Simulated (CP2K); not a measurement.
**Al₂O₃: 6 runs along one coordinate**

System: Al₂O₃ (5 atoms in the cell).
Method: Kohn-Sham DFT of a periodic cell, PBEsol, GTH-PBE with UZH-TZVP basis, no spin polarisation (CP2K 2026.2).

The 6 runs differ only in the geometry, by an even scaling of the cell at fixed fractional positions. The structure derives from a Materials Project entry.

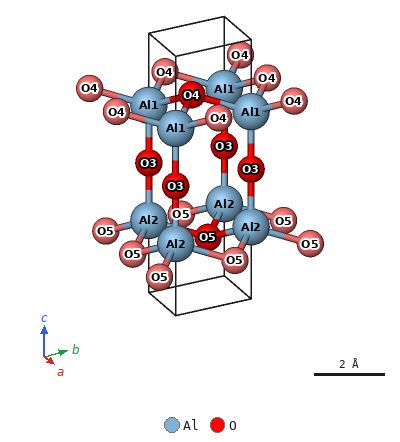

Figure 1. The structure of run 4 (ball-and-stick view of the cell of the calculation, seen slightly off an axis; neighbours outside the cell are drawn fainter; atoms are numbered from 1 in the order of the input). An atom can appear more than once, as a periodic image.

## Input of run 4
```
&GLOBAL
  PROJECT al2o3_eos
  RUN_TYPE ENERGY_FORCE
  PRINT_LEVEL LOW
&END GLOBAL
&FORCE_EVAL
  METHOD QS
  STRESS_TENSOR ANALYTICAL
  &DFT
    BASIS_SET_FILE_NAME BASIS_MOLOPT_UZH
    POTENTIAL_FILE_NAME POTENTIAL_UZH
    WFN_RESTART_FILE_NAME previous-RESTART.kp
    &MGRID
      CUTOFF 600
      REL_CUTOFF 60
      NGRIDS 5
    &END MGRID
    &QS
      METHOD GPW
      EPS_DEFAULT 1.0E-10
    &END QS
    &KPOINTS
      SCHEME MONKHORST-PACK 10 10 4
      GAMMA_CENTERED T
      SYMMETRY T
      SYMMETRY_BACKEND SPGLIB
    &END KPOINTS
    &SCF
      SCF_GUESS RESTART
      EPS_SCF 1.0E-6
      MAX_SCF 100
      ADDED_MOS 16
      CHOLESKY OFF
      EPS_EIGVAL 1.0E-7
      &DIAGONALIZATION ON
        ALGORITHM STANDARD
      &END DIAGONALIZATION
      &MIXING ON
        METHOD BROYDEN_MIXING
        ALPHA 0.4
        BETA 1.5
        NBUFFER 8
      &END MIXING
      &SMEAR ON
        METHOD GAUSSIAN
        SIGMA [eV] 0.05
      &END SMEAR
    &END SCF
    &XC
      &XC_FUNCTIONAL
        &GGA_X_PBE_SOL
        &END GGA_X_PBE_SOL
        &GGA_C_PBE_SOL
        &END GGA_C_PBE_SOL
      &END XC_FUNCTIONAL
    &END XC
    &PRINT
      &KPOINTS ON
      &END KPOINTS
      &MULLIKEN ON
      &END MULLIKEN
      &MO ON
        ENERGIES T
        OCCUPATION_NUMBERS T
        &EACH
          QS_SCF 0
        &END EACH
        ADD_LAST NUMERIC
      &END MO
    &END PRINT
  &END DFT
  &SUBSYS
    &CELL
      A 3.0374664545 0.0000000000 0.0000000000
      B -1.5187332272 2.6305231128 0.0000000000
      C 0.0000000000 0.0000000000 7.6248006165
      PERIODIC XYZ
    &END CELL
    &COORD
      SCALED
      Al  0.0000000000 0.0000000000 0.7220490000
      Al  0.0000000000 0.0000000000 0.2779510000
      O   0.0000000000 0.0000000000 0.5000000000
      O   0.6666666667 0.3333333333 0.8005460000
      O   0.3333333333 0.6666666667 0.1994540000
    &END COORD
    &KIND Al
      BASIS_SET TZVP-MOLOPT-PBE-GTH-q3
      POTENTIAL GTH-PBE-q3
    &END KIND
    &KIND O
      BASIS_SET TZVP-MOLOPT-PBE-GTH-q6
      POTENTIAL GTH-PBE-q6
    &END KIND
    &PRINT
      &ATOMIC_COORDINATES ON
      &END ATOMIC_COORDINATES
      &CELL ON
      &END CELL
    &END PRINT
  &END SUBSYS
  &PRINT
    &FORCES ON
    &END FORCES
    &STRESS_TENSOR ON
    &END STRESS_TENSOR
  &END PRINT
&END FORCE_EVAL
```

Command:
```bash
OMP_NUM_THREADS=1 cp2k.psmp -i al2o3_eos.inp -o al2o3_eos.out
```

Lattice vectors (Å) and fractional positions of run 4:
```
   3.037466    0.000000    0.000000
  -1.518733    2.630523    0.000000
   0.000000    0.000000    7.624801
Al  0.000000  0.000000  0.722049
Al  0.000000  0.000000  0.277951
O   0.000000  0.000000  0.500000
O   0.666667  0.333333  0.800546
O   0.333333  0.666667  0.199454
```

Run 3 differs from it as follows:
```diff
-      A 3.0374664545 0.0000000000 0.0000000000
-      B -1.5187332272 2.6305231128 0.0000000000
-      C 0.0000000000 0.0000000000 7.6248006165
+      A 2.9972303731 0.0000000000 0.0000000000
+      B -1.4986151865 2.5956776441 0.0000000000
+      C 0.0000000000 0.0000000000 7.5237979872
```

## Results, with one run withheld

```csv
run,volume per atom (Å³),"free energy per atom, from the lowest run given (meV)",pressure (GPa),gap on the mesh (eV)
1,11.229,9.43,8.32,2.54
2,11.468,0.00,4.40,2.39
3,11.707,?,?,?
4,12.185,2.97,−5.24,1.98
5,12.424,12.77,−7.86,1.85
6,12.662,26.29,−10.23,1.73
```

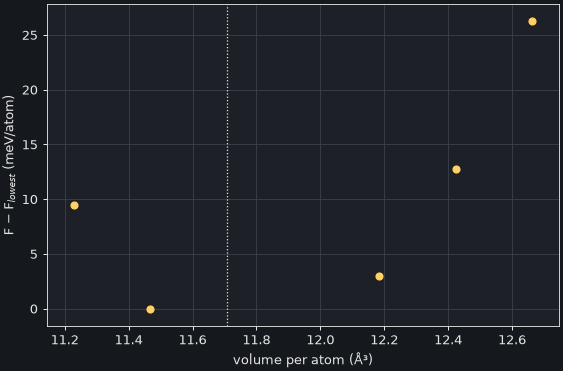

Figure 2. Free energy per atom of the runs given; the dotted line marks run 3.

What should run 3 give?

A cubic polynomial in V^(−2/3) (the Birch–Murnaghan form), fitted to the 5 runs given, misses them by at most 0.01 meV per atom. With x = V^(−2/3) − 0.19108 Å⁻², it reads F = −2.3234 − 1569.2 x + 3.582e+05 x² − 1.4416e+05 x³ (meV per atom). At run 3 it gives −3.88 meV per atom, and the run itself gives −3.87. The slope of the fit gives a pressure −dF/dV of 0.86 GPa there, and the run prints 0.86 GPa. The fit has its minimum at 11.769 Å³ per atom, where V d²F/dV² gives 161 GPa. Cell shape and fractional positions are held, so this is the stiffness under even scaling; the relaxed bulk modulus wasn't computed and can be far lower in a crystal of layers, chains or molecules like this one. The gap on the mesh goes, without turning, from 2.54 eV in run 1 to 1.73 eV in run 6; run 3 has 2.25 eV. These are gaps of this functional on this mesh, which can miss the band edges; they aren't the measured gap.

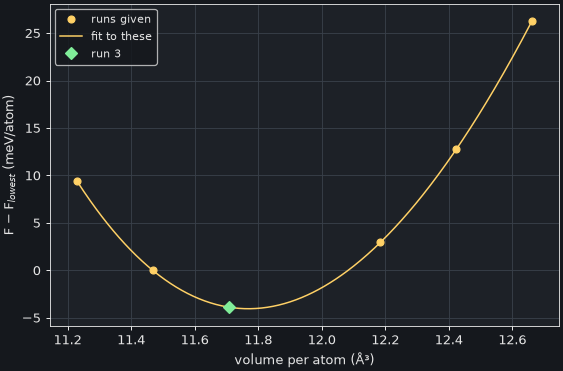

Figure 3. The fit and the withheld run.

## Some lines of the output (run 3)
```
[...]
 MO| Band gap:            0.250554 a.u.          6.817934 eV
 MO| Band gap:            0.245276 a.u.          6.674312 eV
 MO| Band gap:            0.257973 a.u.          7.019814 eV
 MO| Band gap:            0.284938 a.u.          7.753558 eV
 MO| Band gap:            0.283328 a.u.          7.709754 eV
 MO| Band gap:            0.286750 a.u.          7.802869 eV
 MO| Band gap:            0.207557 a.u.          5.647917 eV
 MO| Band gap:            0.202793 a.u.          5.518283 eV
 MO| Band gap:            0.210017 a.u.          5.714849 eV
 MO| Band gap:            0.218041 a.u.          5.933191 eV
 MO| Band gap:            0.191219 a.u.          5.203332 eV
 MO| Band gap:            0.189389 a.u.          5.153547 eV
 MO| Band gap:            0.198138 a.u.          5.391602 eV
 MO| Band gap:            0.201731 a.u.          5.489390 eV
```

Run times: 6 timed runs behind this (PBEsol single point; inputs of 5 atoms) took 71 s to 2 min of wall time each (median 1.7 min), on one thread of Arm Neoverse V1. The hosts were shared with other jobs, which can slow a run.
